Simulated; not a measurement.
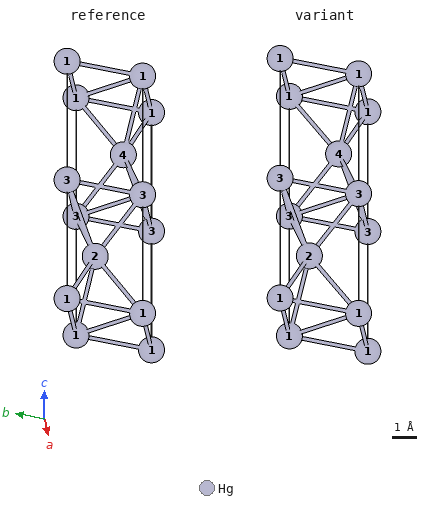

Left: a symmetric starting cell of Hg. Right: the same structure after one change, at the same scale. A ball-and-stick model of the cell of the calculation, seen from a free direction.

These are results of DFT r2SCAN, scalar-relativistic, plane waves, PAW, not measurements. (plane-wave cutoff 500 eV; k-point mesh 12 × 12 × 4; occupations gaussian; smearing width 0.05 eV; no spin polarisation)

Question: What was changed?

Answer: The cell is strained by +0.9 % along c and +3.9 % across it (volume +9.0 %), the atoms keeping their fractional coordinates. No relaxation follows. The starting cell wasn't computed here and needn't be at equilibrium, so the pressure needn't be due to the change alone.

Question: And its effect?

Answer: Among the bonded contacts that change: Hg–Hg 3.442 → 3.577 Å, Hg–Hg 3.406 → 3.472 Å. The space group stays P6_3/mmc (No. 194). The pressure is −1.1 GPa (not all of it need come from the change, since the unchanged cell can be under pressure at this level too). All forces vanish by symmetry.

The r2SCAN single point behind this (4 atoms in its input) needed 49 s on one thread (processor not recorded). The program was a development build.
